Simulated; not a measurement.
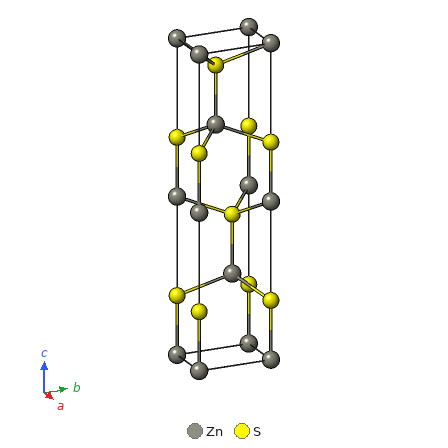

System: ZnS, space group P6_3mc (No. 186). The picture shows the cell.

Starting cell:
```yaml
crystal:
  lattice:
    - [3.80874, 0.00000, 0.00000]
    - [-1.90437, 3.29846, 0.00000]
    - [0.00000, 0.00000, 12.46647]
  atoms:
    - { symbol: Zn, position: [0.00000, 0.00000, 0.00011] }
    - { symbol: Zn, position: [0.00000, 0.00000, 0.50011] }
    - { symbol: Zn, position: [0.33333, 0.66667, 0.25007] }
    - { symbol: Zn, position: [0.66667, 0.33333, 0.75007] }
    - { symbol: S, position: [0.00000, 0.00000, 0.18724] }
    - { symbol: S, position: [0.00000, 0.00000, 0.68724] }
    - { symbol: S, position: [0.33333, 0.66667, 0.43758] }
    - { symbol: S, position: [0.66667, 0.33333, 0.93758] }
```

How it was computed, with an electronic-structure code: one atom of a crystal moved along a line, all else fixed, by plane-wave density functional theory with PAW datasets, free energies less that of the undisturbed cell; scalar-relativistic. Level: r2SCAN, no spin polarisation.

- wave cutoff: 500 eV
- k mesh: 6×6×2
- occupations: Gaussian
- smearing width: 0.05 eV
- k shift: (0, 0, 0) (mesh steps)
- start: relaxed
- moved atom: 5
- direction: (0.7071, −0.7071, 0) (Cartesian unit vector)

Predict the energy change against displacement. The displacement takes the values −0.30, −0.20, −0.10, 0.00, 0.05, 0.10, 0.15, 0.20, 0.25, 0.30 Å.

The energy rises on both sides of the starting structure, which is therefore a minimum along this path. The energy change is 0.2543 eV/cell at displacement −0.30 Å and 0.3895 eV/cell at 0.30 Å; the lowest computed point is at displacement 0.00 Å (0.0000 eV/cell), and no other minimum shows. The harmonic force constant k (E = k x²/2 near the start) is 6.73 eV/Å².

```csv
displacement (Å),energy change (eV/cell)
-0.30,0.2543
-0.20,0.1189
-0.10,0.0315
0.00,0.0000
0.05,0.0087
0.10,0.0363
0.15,0.0850
0.20,0.1578
0.25,0.2580
0.30,0.3895
```

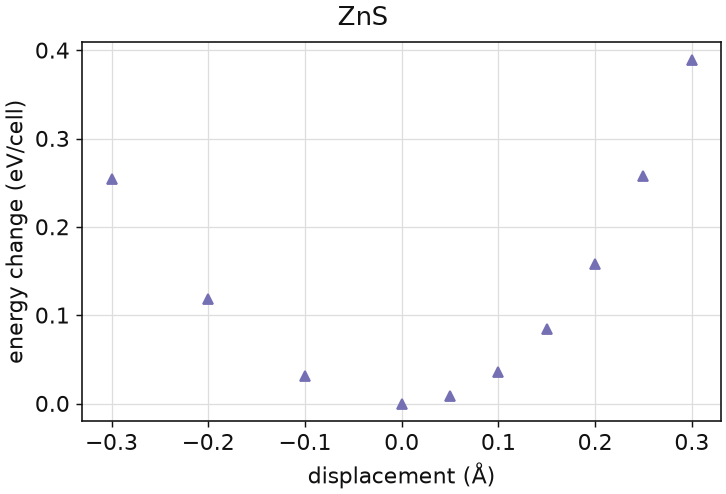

Cost: 10 of the runs behind this (r2SCAN single point; inputs of 8 atoms) took 13 to 17 s of wall time each (median 13 s), on 2 threads of Arm Neoverse V2 or Intel Xeon 6975P-C (Granite Rapids). Launch command: `dft run input.yaml --threads 2 --pin off --max-ram 5120MiB --backend cpu --events-out ev --progress --plain --runs-dir out`. The hosts were shared with other jobs. The program was a development build.
